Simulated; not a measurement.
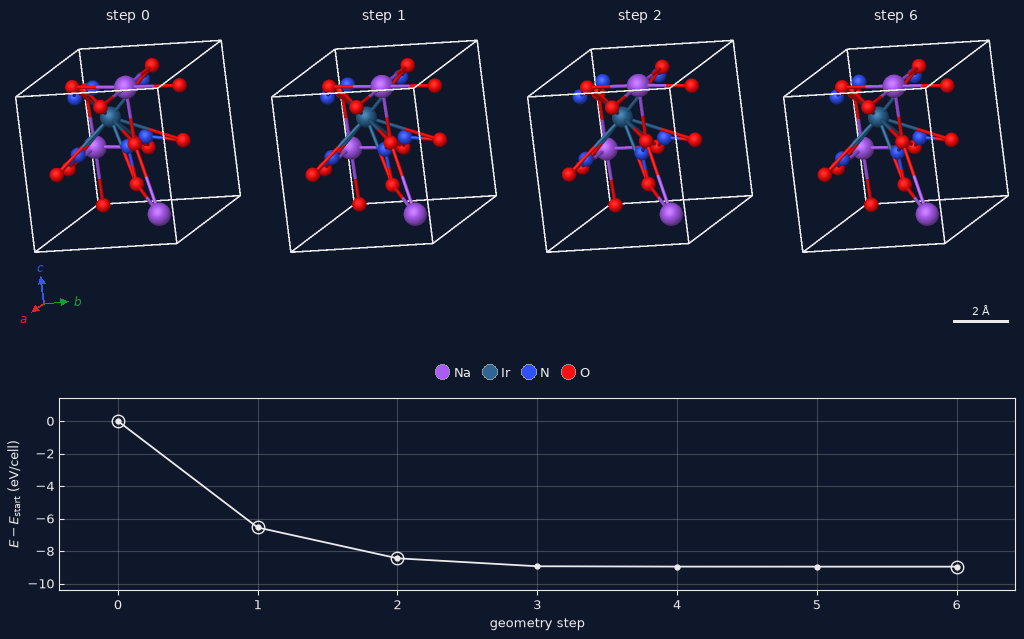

Frames of a relaxation of crystalline Na3IrN6O12 (set up in R-3m), marked on the history of the run. Style: ball-and-stick. Shown: the cell of the calculation (origin shifted), slightly off an axis.

Computed with DFT, PBE, plane-wave PAW, default files, scalar-relativistic. Settings: plane-wave cutoff 420 eV; k-point mesh 3 × 3 × 3; occupations fermi dirac; smearing width 0.02 eV; no spin polarisation; atoms relaxed in a fixed cell; force threshold 0.02 eV/Å; at most 60 steps.

Describe the path.

After 6 geometry steps the energy has fallen by 8.960 eV per cell of the calculation. Largest force component: 9.8 eV/Å at the start, 0.0095 eV/Å at the end. The largest moves, 0.22 Å, are those of N atoms. Largest moves by element: N 0.22 Å, Na 0.14 Å, O 0.08 Å. Ir stays in place. The cell stays as it was. Among the contacts that change: N–O 1.439 → 1.247 Å, Ir–N 1.926 → 2.076 Å, Na–O 2.471 → 2.346 Å, Na–O 2.818 → 2.883 Å. Among the angles between lasting bonds that change: O–N–O 101.3° → 118.8°, Na–O–N 116.4° → 133.1°, Na–O–N 105.8° → 91.0°. The space group stays R-3m (No. 166). From step 0 to 1: N atoms move most (0.12 Å), energy −6.549 eV per cell of the calculation. From step 1 to 2: N atoms move most (0.13 Å), energy −1.896 eV per cell of the calculation. From step 2 to 6: Na atoms move most (0.09 Å), energy −0.515 eV per cell of the calculation.

The run behind this (22 atoms in its input) took 52 s of wall time on one thread of Intel Xeon Platinum 8488C (Sapphire Rapids). The command was `dft run input.yaml --threads 1 --pin off --max-ram 3072MiB --backend cpu --events-out ev --progress --plain --runs-dir out`. The host was shared with other jobs. The program was a development build.
